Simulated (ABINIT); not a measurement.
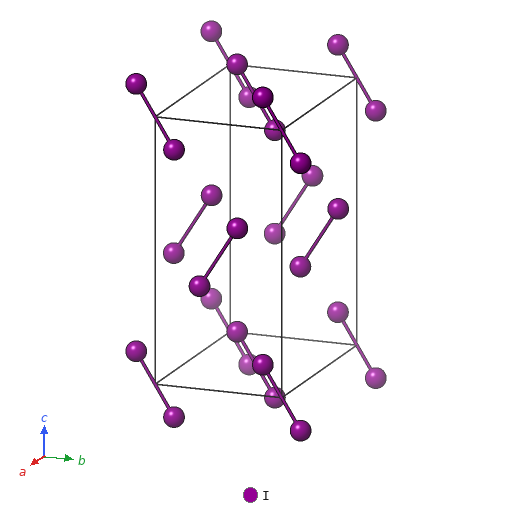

System: I, space group Cmce (No. 64). The picture shows the conventional cell.

Structure:
```yaml
crystal:
  lattice:
    - [3.63503, -2.39502, 0.00000]
    - [3.63503, 2.39502, 0.00000]
    - [0.00000, 0.00000, 9.79344]
  atoms:
    - { symbol: I, position: [0.64930, 0.35070, 0.38440] }
    - { symbol: I, position: [0.14930, 0.85070, 0.11560] }
    - { symbol: I, position: [0.35070, 0.64930, 0.61560] }
    - { symbol: I, position: [0.85070, 0.14930, 0.88440] }
```

Computed with ABINIT 10.8.3: plane-wave DFT, no spin polarisation; energies at scaled volumes of the given cell, shape and fractions fixed, counted from the fit's minimum, third-order Birch-Murnaghan fit. Level: PBEsol.

k mesh 7×7×3; occupations Fermi–Dirac; smearing width 0.05 eV; potentials PseudoDojo NC SR PBEsol v0.4.1 standard; wave cutoff 952.4 eV.

What does the calculation give for the energy and pressure against volume? The volume takes the values 40.07, 40.93, 41.78, 42.63, 43.48, 44.34, 45.19 Å³/atom.

A third-order Birch–Murnaghan fit gives V0 = 42.91 Å³/atom, B0 = 24.4 GPa and B′ = 5.1. The energy is 16.48 meV/atom at volume 40.07 Å³/atom and 8.27 meV/atom at 45.19 Å³/atom; the lowest computed point is at volume 42.63 Å³/atom (0.14 meV/atom), in a single well. The pressure falls from 1.98 GPa at volume 40.07 Å³/atom to −1.11 GPa at 45.19 Å³/atom, and changes sign near 42.90 Å³/atom.

| volume (Å³/atom) | energy (meV/atom) | pressure (GPa) |
| --- | --- | --- |
| 40.07 | 16.48 | 1.98 |
| 40.93 | 7.73 | 1.30 |
| 41.78 | 2.42 | 0.69 |
| 42.63 | 0.14 | 0.15 |
| 43.48 | 0.56 | −0.32 |
| 44.34 | 3.36 | −0.74 |
| 45.19 | 8.27 | −1.11 |

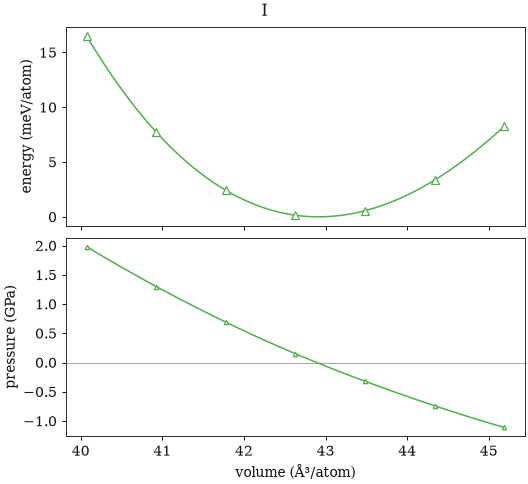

Note: pressures at fixed basis lie under the slope of the energies; shape and atomic fractions are frozen while scaling, which makes layered, chain and framework solids too stiff.

Time and hardware: the PBEsol equation of state behind this (4 atoms in its input) took 4.9 min of wall time on 4 MPI ranks of Intel Xeon 6975P-C (Granite Rapids). Command: `mpirun --bind-to none -np 4 abinit run.abi > log 2>&1`. The host was shared with other jobs, which can slow a run.
